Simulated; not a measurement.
Consider SnO.

Input

```
crystal:
  lattice:
    - [3.81369522, 0.0, 0.0]
    - [0.0, 3.81369522, 0.0]
    - [0.0, 0.0, 4.8869133]
  atoms:
    - { symbol: Sn, position: [0.5, 0.0, 0.76462614] }
    - { symbol: Sn, position: [0.0, 0.5, 0.23537386] }
    - { symbol: O, position: [0.0, 0.0, 0.0] }
    - { symbol: O, position: [0.5, 0.5, 0.0] }
hamiltonian:
  xc: pbe
  pseudopotentials: { kind: paw }
kpoints:
  mp_grid: { grid: [7, 7, 6] }
scf:
  occupations: { method: fermi_dirac, width: 0.05 }
output:
  forces: true
  stress: true
  eigenvalues: true
  write_density: true
  write_potential: true
  elf: true
  volumetric_format: npy
relax:
  f_tol: 0.01
  max_steps: 40
  cell: { stress_tol: 0.05, p_target: 30.0 }
```

Run with:

```sh
dft run input.yaml --threads 2 --pin off --max-ram 5632MiB --backend cpu --events-out ev --progress --plain --runs-dir out
```

Below, planes, directions and counts refer to the conventional cell (a = 3.59 Å, b = 3.59 Å, c = 4.06 Å, α = 90.00°, β = 90.00°, γ = 90.00°).

The fields are those of the run's last geometry, not of the input's.

Space group P4/nmm; a cell that goes back to a database of computed crystals (as listed there, or changed since), not necessarily the ambient phase; computed pressure about 30 GPa in this cell.

All numbers below come from Kohn-Sham DFT of a periodic cell, PBE, built-in PAW.

What will maps of the valence pseudo-density and electron localisation function show?

Answer. Sn–O (2.15 Å): ρ is about 0.55 e/Å³ halfway; the ELF peaks at about 0.85 in the valence shell of O, 0.6 Å from its nucleus, and is about 0.20 at the midpoint: no shared electron pair shows on this line.

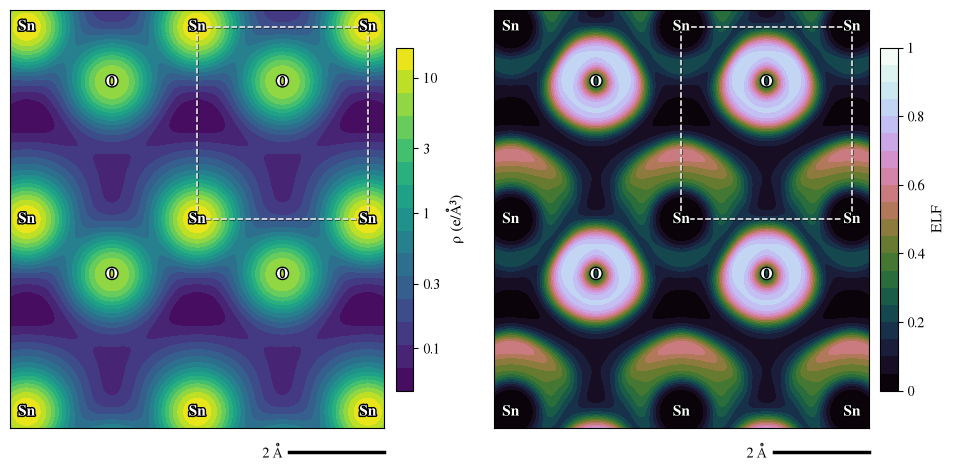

Computed valence pseudo-density and electron localisation function on the (010) plane of the conventional cell, in this order. 

The density is the valence pseudo-density of a PAW calculation; it isn't the true density close to the nuclei.

The PBE cell relaxation behind this (4 atoms in its input) took 23 s on 2 threads of Intel Xeon Platinum 8259CL (Skylake/Cascade Lake), with a peak memory of 0.46 GiB. The host was shared, so the time is rough. The program was a development build.
